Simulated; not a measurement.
Single-point calculation, with input and output: Pt

- system: Pt (1 atom in the cell)
- method: DFT r2SCAN, scalar-relativistic, plane waves, PAW, no spin polarisation

The structure derives from an entry of the Crystallography Open Database. It belongs to a series of runs on one base structure; here: ratio of the length along [111] to the lengths across it x 1.2, volume and fractional coordinates fixed. Figures and captions count atoms from 1; the log counts them from 0 in places.

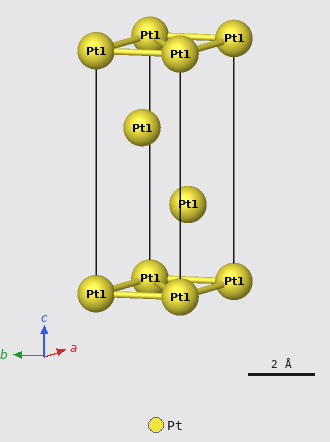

**Figure 1.** The input geometry (ball-and-stick view of the cell 3 times as large as that of the calculation, set on its symmetry axes, seen at an oblique angle; atoms are numbered from 1 in the order of the input). An atom can appear more than once, as a periodic image.

Key numbers

- outcome: converged
- space group (tolerance 0.01 Å): R-3m (166)
- electrons treated: 18
- free energy: −12536.5990 eV
- Fermi energy: 23.185 eV
- gap on the k-point mesh: none (metallic)
- pressure: 17.47 GPa
- largest force (length of the vector): under 0.001 eV/Å
- hardware: 1 thread of Intel Xeon @ 2.50GHz (Skylake/Cascade Lake), 189 GiB of memory available, shared host
- wall time: 76 s
- peak memory: 0.62 GiB

Notes

Spin–orbit coupling is left out, which matters for Pt. The cell is under a pressure of 17.5 GPa at this level, so it is not at its volume of zero pressure.

The input
```yaml
crystal:
  lattice:
    - [0.2456605921, 2.0881150331, 2.0881150331]
    - [2.0881150331, 0.2456605921, 2.0881150331]
    - [2.0881150331, 2.0881150331, 0.2456605921]
  atoms:
    - { symbol: Pt, position: [0.0, 0.0, 0.0] }
basis:
  ecutwfc: 500
kpoints:
  mp_grid: { grid: [24, 24, 24] }
hamiltonian:
  xc: r2scan
scf:
  occupations: { method: gaussian, width: 0.15 }
output:
  forces: true
  stress: true
  eigenvalues: true
  write_density: true
  write_potential: true
  elf: true
  volumetric_format: npy
```

Command:
```bash
dft run input.yaml --threads 1 --pin off --max-ram 2560MiB --backend cpu --events-out ev --progress --plain --runs-dir out
```

What the program printed
```
Engine: dft, x86_64-unknown-linux-gnu
Pseudopotentials: kind: paw
Pseudopotential: Pt, paw, valence charge 18, recommended cutoff 500 eV (meta_gga), Pt.paw
Functional definition: r2SCAN
  parameter k0 = 0.174
  parameter k1 = 0.065
  parameter a1 = 4.9479
  exchange = r2scan_x(k0 = k0, k1 = k1, a1 = a1)
  correlation = r2scan_c
Crystal: 1 atoms, lattice volume = 15.011 Å³
Basis set: ecut = 500 eV, 381 PW (Γ), exchange–correlation on 96×96×96 points (64 copies of the dense FFT grid, shifted against one another)
Bands: 13, of which v1, the nominal top of the filled ones, is band 9 counted from 1 (8 counted from 0)
Symmetry: 12 space group operations
Space group: R-3m (ITA 166), of the structure as read, at distance tolerance 2.5e-5 Å
k-points: 1313 of 13824
Non-local potential: Pt, projectors of the file, l = 0: 3, l = 1: 2, l = 2: 2, l = 3: 1
PAW form: soft (Blöchl's): semilocal exchange-correlation on the pseudo side does not see the compensation charge
PAW frozen core: Pt, regenerated for the run's functional (the file was generated under x = pbe(κ = 0.804, μ = 0.2195149727645171), c = pbe(β = 0.06672455060314922))
PAW one-centre angular grid: Pt, 590 points (default); XC on 160 Gauss nodes
Initial density: superposition of atomic densities (neutral atoms: chi_scale 0, normalization atom), corrected by the library's trained network
Initial wavefunctions: pseudopotential atomic-orbital guess
Functional: x = r2scan, c = r2scan; τ floored in thin density (d = 2e-4 eV/Å³)
SCF iter   1: F=—  HF=-12536.596962 eV  |F-HF|=—  |Δ(HF+E_count)|=         —  Δρ=1.70e-2  dr2=3.09e-2  dr2_τ=1.76e-2  ethr=1.77e-3  ⟨swp⟩=4.9  Hψ=93620  notcnv=0
preconditioner: auto → none  [metal: Δε(μ)=0.005 eV  Ē_g=15.180 eV  σ=0.150 eV  W_gap=0.02  n_scr=2 (ndim 8)  ℏωp=30.3 eV  f_vac=0.000  D(μ)=1.04/eV (n_scr^D=14)  sad-step TF]
SCF iter   2: F=—  HF=-12536.598888 eV  |F-HF|=—  |Δ(HF+E_count)|=   1.93e-3  Δρ=8.35e-3  dr2=6.57e-3  dr2_τ=8.71e-4  ethr=1.72e-4  ⟨swp⟩=1.1  Hψ=27899  notcnv=0
SCF iter   3: F=—  HF=-12536.598906 eV  |F-HF|=—  |Δ(HF+E_count)|=   1.76e-5  Δρ=1.22e-3  dr2=1.32e-4  dr2_τ=1.14e-5  ethr=3.65e-5  ⟨swp⟩=2.1  Hψ=22620  notcnv=0
SCF iter   4: F=—  HF=-12536.598969 eV  |F-HF|=—  |Δ(HF+E_count)|=   6.33e-5  Δρ=2.66e-4  dr2=8.69e-6  dr2_τ=1.29e-6  ethr=7.34e-7  ⟨swp⟩=2.0  Hψ=23457  notcnv=0
SCF iter   5: F=—  HF=-12536.598970 eV  |F-HF|=—  |Δ(HF+E_count)|=   1.07e-6  Δρ=4.79e-5  dr2=1.87e-7  dr2_τ=4.93e-8  ethr=4.83e-8  ⟨swp⟩=2.7  Hψ=28032  notcnv=0
SCF iter   6: F=-12536.598970 eV  HF=-12536.598970 eV  |F-HF|=1.18e-8  |Δ(HF+E_count)|=   9.10e-8  Δρ=1.13e-5  dr2=6.62e-9  dr2_τ=1.49e-9  ethr=5.56e-10  ⟨swp⟩=8.5  Hψ=109274  notcnv=0
SCF 1 converged in 6 iterations: F = -12536.598970 eV  dr2 = 6.62e-9
  greatest PAW one-centre occupation: 1.000 electrons in one spin orbital (limit 2), on the Pt atom at site 0 (counted from 0), in its partial waves of l = 0
```

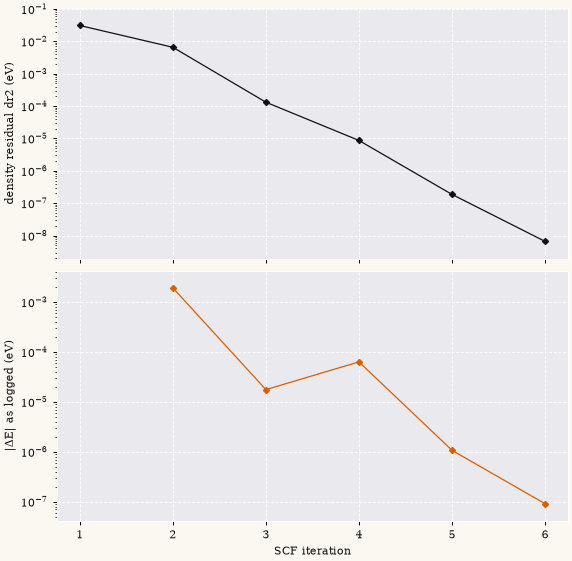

**Figure 2.** Convergence of the self-consistent field: density residual dr2 and size of the energy change against the SCF iteration. The residual falls at every step.

```
SCF converged after 6 iterations
Free energy (F): -12536.598970 eV
Harris-Foulkes:  -12536.598970 eV  (|F-HF|=1.18e-8)
Internal energy: -12536.587171 eV  (E = F + TS)
E sigma→0 (E₀):  -12536.593071 eV
Entropy (-TS):   -0.011799 eV (-11.799 meV/atom)
Fermi energy:    23.185487 eV
--- Per-component energies (eV) ---
  E_band       = -146.014079
  E_kinetic    = 640.316837
  E_local      = -1490.484737  (includes V_loc(G=0)·N_el)
  E_nonlocal   = 202.163000
  E_hartree    = 558.694713
  E_xc         = -250.983291
  E_vxc        = -338.754632  (∫ρ·V_xc dr)
  E_paw        = -9480.221308  (= ΣΔE_a)
  E_vpaw       = -298.256548  (= ΣTr[D̂ρ^β])
  E_aug_tail   = 0.000138  (compensation charges beyond the density's cutoff)
  E_vtau       = 21.611207  (kinetic-family band-sum trace: ∫τ·v_τ [+ j·A + Jᵃ·Aᵃ] dr)
  E_ewald      = -2715.841027
  E_core_change = -0.231494  (= ΣΔE_core)
  E_smearing   = -0.011799  (= −TS)
  E_closure    = 0.000000  (closes the sum)
  Σ components = -12536.598970   (vs F -12536.598970, Δ=0.00e0)
--- Forces (eV/Å), atoms counted from 1 ---
  atom   1  Pt     0.00000000     0.00000000     0.00000000
  max |Σ_I F_I| component: 8.22e-33 eV/Å
--- Stress (GPa, compression-positive) ---
       17.466849     -12.889974     -12.889974
      -12.889974      17.466849     -12.889974
      -12.889974     -12.889974      17.466849
  P = ⅓ Tr σ = 17.4668 GPa (174.668 kbar)
--- Band table (eV; the first three rows and the last of 1313) ---
  k-point 0: bands = ["-77.3379", "-30.6980", "-30.6980", "-30.6157", "12.7118", "17.9594", "19.4122", "19.4122", "22.0829", "22.0829", "37.2769", "41.1981", "46.2135"]
  k-point 1: bands = ["-77.3368", "-30.7117", "-30.7010", "-30.6156", "12.7976", "17.9972", "19.3631", "19.4731", "22.0227", "22.0550", "37.4173", "41.3225", "45.6366"]
  k-point 2: bands = ["-77.3335", "-30.7520", "-30.7098", "-30.6151", "13.0502", "18.1064", "19.2266", "19.6535", "21.8558", "21.9744", "37.8128", "41.6446", "44.5645"]
  k-point 1312: bands = ["-77.3241", "-30.8905", "-30.7201", "-30.7201", "14.8175", "19.2074", "19.2074", "21.7334", "23.1271", "23.1271", "26.8536", "39.5061", "46.2466"]
```

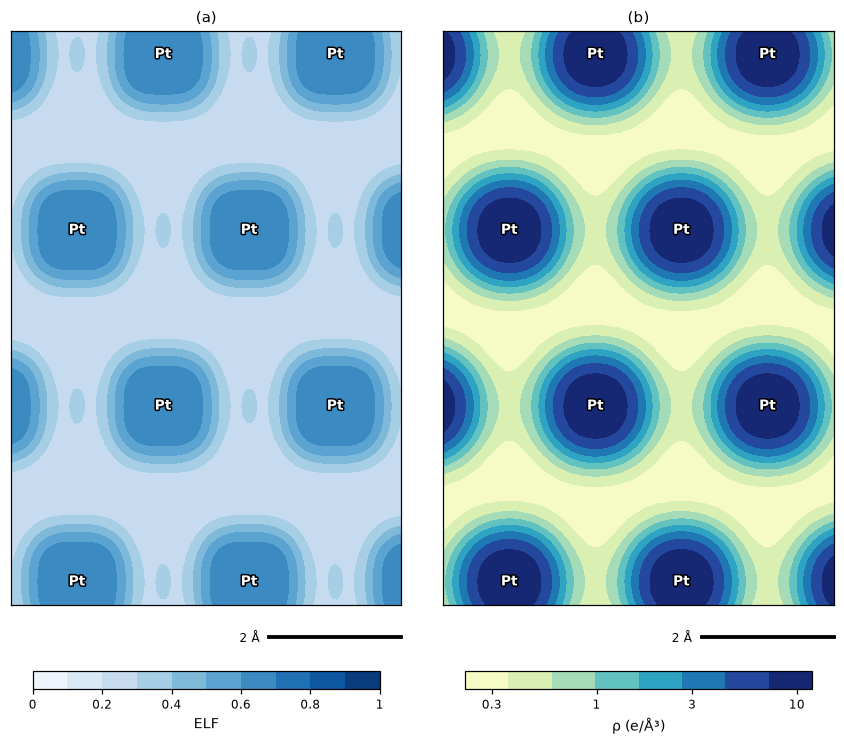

**Figure 3.** (a) ELF; (b) valence pseudo-density on the (101) plane of the conventional cell. Atoms in the plane: Pt. Pt–Pt (2.61 Å): the density is about 0.51 e/Å³ at the midpoint; the ELF is about 0.30 at the midpoint (no shared electron pair). Away from the nuclei the density in this plane falls to 0.22 e/Å³ at its lowest. The strong features right at Pt lie inside the PAW spheres (semicore, d or f shells) and say nothing about bonding. The fields are those of the smooth PAW valence density.

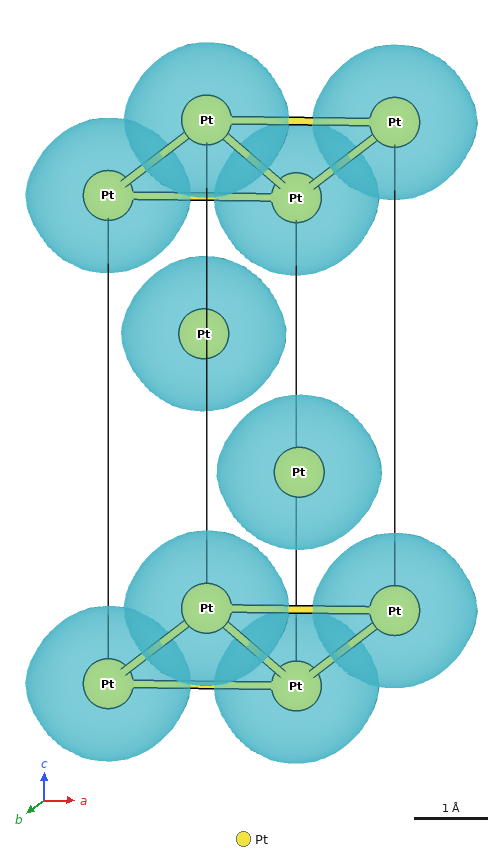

**Figure 4.** Isosurface of the valence electron density at 0.6 e/Å³ (cyan), seen at an oblique angle. Sticks mark near contacts. The outline is the cell set on symmetry axes. At this value the density breaks into separate islands; it holds about 80 % of the electrons treated as valence (semicore included). It is pinched off along the Pt–Pt (2.61 Å) contacts. On the grid the lowest density along these lines, outside the cores, is 0.51 e/Å³ (Pt–Pt, 2.61 Å).
